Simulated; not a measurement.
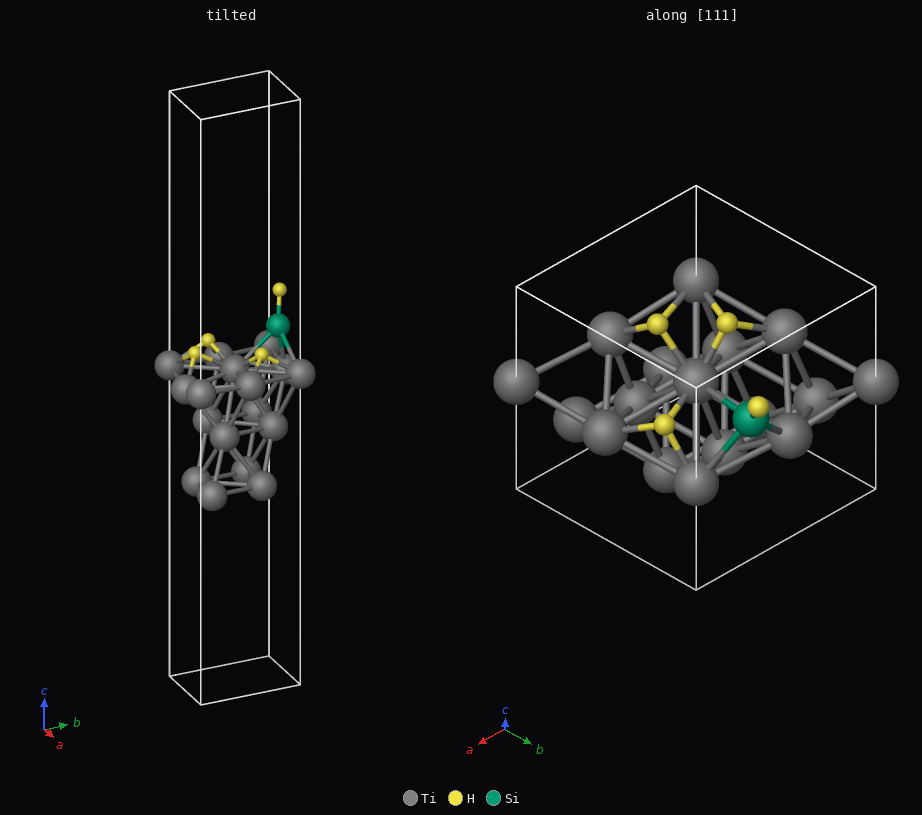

Crystal structure, ball-and-stick style, seen slightly off an axis and along [111]. Lines trace the edges of the simulation cell. Cell: a = 5.710 Å, b = 5.710 Å, c = 25.056 Å, α = 90.00°, β = 90.00°, γ = 120.00°.

Notes on the structure:

- Composition: Ti12SiH4.
- Content of the cell: 12 Ti, 1 Si, 4 H (Z = 1).

The structure was taken from a structure based on an entry of the Crystallography Open Database, from which, or from its relaxed cell, a slab was cut and an adsorbate added. Earlier steps of the study, as a rule a relaxation of our own, may have changed the cell and positions, so they can lie some per cent off the listed ones. It was the input of a calculation with the program.

Time and hardware: the PBE+D3(BJ) single point behind this (17 atoms in its input) took 14 s (wall time) on 4 threads of AMD EPYC 7R43 (Zen 3), with a peak memory of 1.7 GiB. The host was shared, so the time is rough. The program was a development build.
